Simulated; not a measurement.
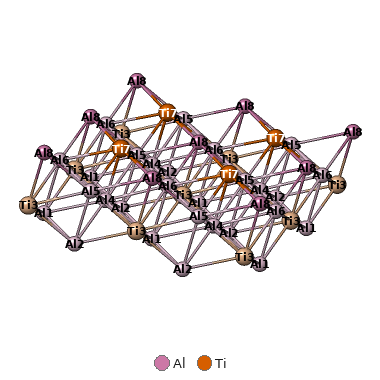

The system is O on a TiAl₃(110) slab cut from the I4/mmm phase, its upper half relaxed before the scan (8 atoms of substrate and one adsorbate in a 1 × 1 cell); the picture shows it without the atoms that are moved over the map. O is moved over the surface cell at a fixed height above a rigid substrate; the origin of the map has the adsorbate above Al8; the height is held at 2.20 Å. Places are given modulo a cell vector. The map is drawn in real space over the plane of the surface. The scan uses a 6 × 6 grid; 13 points were computed and 23 follow by symmetry. Energies are in eV, from the lowest grid point. The runs have no spin polarisation, so an open-shell adsorbate far from the surface lies too high. With one adsorbate in each 1 × 1 cell, its nearest image is 5.0 Å away, so neighbouring adsorbates interact. At a fixed height the lowest place need not be the adsorption site. These are results of DFT PBE+D3(BJ), scalar-relativistic, plane waves, PAW, not measurements. Settings: cutoff 420 eV, k-mesh 6×6×1, gaussian smearing 0.1 eV, no spin polarisation.

Range: position of O9 along the first surface vector from 0.000 to 0.833; position of O9 along the second surface vector from 0.000 to 0.833.

Question: What landscape does the calculation give?

Answer: The lowest grid point is at the top site over a surface Ti atom, (3/6, 3/6) of the cell vectors. There is a further well near the top site over a surface Al atom, (0/6, 0/6) of the cell vectors (0.39 eV above the lowest at that grid point). The highest grid point, a fourfold hollow (Al–Al–Ti–Ti) over a second-layer Al atom, (0/6, 3/6) of the cell vectors, lies 2.14 eV above the lowest. On the interpolated surface the easiest way out of the lowest well to the well at the top site over a surface Al atom, (0/6, 0/6) of the cell vectors passes a barrier of about 0.48 eV. At the lowest point the adsorbate has 1 Ti at 2.26 Å as nearest neighbours, at the highest 2 Ti at 3.38 Å and 2 Al at 3.34 Å.

| second ↓, first → | 0/6 | 1/6 | 2/6 | 3/6 | 4/6 | 5/6 |
| --- | --- | --- | --- | --- | --- | --- |
| 5/6 | 0.87 | 0.47 | 0.89 | 1.66 | 2.11 | 1.74 |
| 4/6 | 1.75 | 0.89 | 0.31 | 0.58 | 1.52 | 2.11 |
| 3/6 | 2.14 | 1.66 | 0.58 | 0.00 | 0.58 | 1.66 |
| 2/6 | 1.75 | 2.11 | 1.52 | 0.58 | 0.31 | 0.89 |
| 1/6 | 0.87 | 1.74 | 2.11 | 1.66 | 0.89 | 0.47 |
| 0/6 | 0.39 | 0.87 | 1.75 | 2.14 | 1.75 | 0.87 |

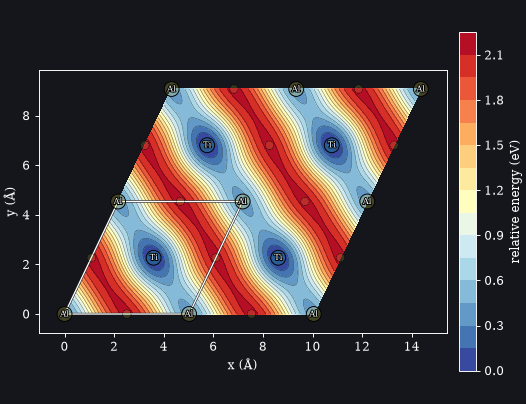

The picture shows filled contours, labelled circles for the atoms of the top layer and small ones for the second layer, the outline of one cell of the 2 × 2 shown. Between grid points the surface is interpolated.

Each point was launched as `dft run input.yaml --threads 1 --pin off --max-ram 3072MiB --backend cpu --events-out ev --progress --plain --runs-dir out`. The whole map (13 points run) took 14 min on 1 thread of Intel(R) Xeon(R) Processor @ 2.50GHz (Skylake/Cascade Lake), with other jobs on the host.

PAW datasets: the set soft_1.
